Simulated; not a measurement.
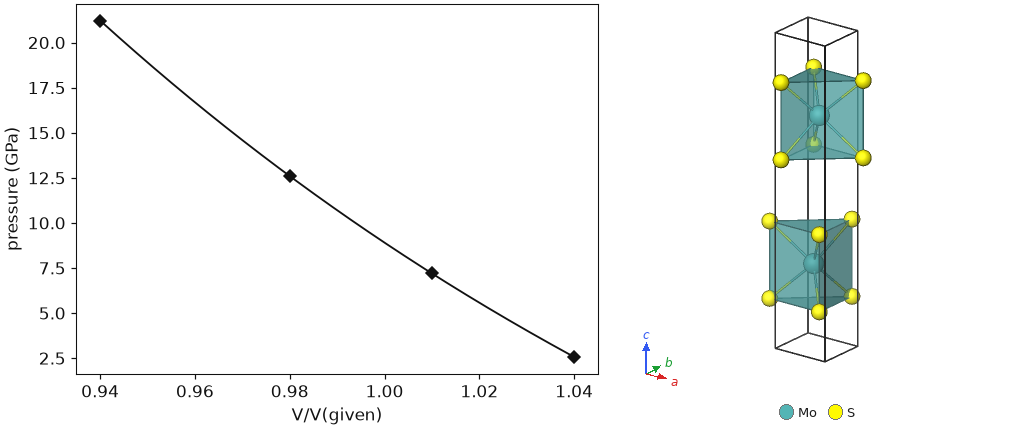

The plot gives the computed pressure against V/V(given) for MoS₂, space group P6_3/mmc (No. 194). The conventional cell is drawn beside the plot.

Structure:
```
CELL_PARAMETERS angstrom
3.16100 0.00000 0.00000
-1.58050 2.73750 0.00000
0.00000 0.00000 12.29500
ATOMIC_POSITIONS crystal
Mo 0.33333 0.66667 0.25000
Mo 0.66667 0.33333 0.75000
S 0.33333 0.66667 0.62750
S 0.66667 0.33333 0.12750
S 0.33333 0.66667 0.87250
S 0.66667 0.33333 0.37250
```

Calculation: periodic Kohn-Sham DFT of a crystal at fixed atoms, scaled to the stated factor times the given cell; pressure positive in compression. Level: PBE.

method all-electron PAW; relativity scalar; k mesh 10×10×3; occupations Fermi–Dirac; smearing width 0.03 eV; nucleus Gaussian.

V(given) is 17.73 Å³/atom.

Read off the course of the pressure.

It falls from 21.2 GPa at V/V(given) 0.94 to 2.6 GPa at 1.04.

Limits of the calculation: field gradient without spin-orbit coupling on heavy atoms; the volumes run don't bracket the minimum of the energy, so any equilibrium value is extrapolated; the atomic fractions, and in a volume scan the shape, are frozen while scaling, which makes layered, chain and framework solids too stiff.

The computed values:

```csv
V/V(given),pressure (GPa)
0.94,21.2
0.98,12.6
1.01,7.2
1.04,2.6
```

Timing: 4 timed runs behind this (inputs of 6 atoms) took 8.3 to 11 s of wall time each, on 2 threads of Intel Xeon Platinum 8488C (Sapphire Rapids). Launch command: `dft run input.yaml --threads 2 --pin off --max-ram 6144MiB --backend cpu --events-out ev --progress --plain --runs-dir out`. The hosts were shared with other jobs. The program was a development build.
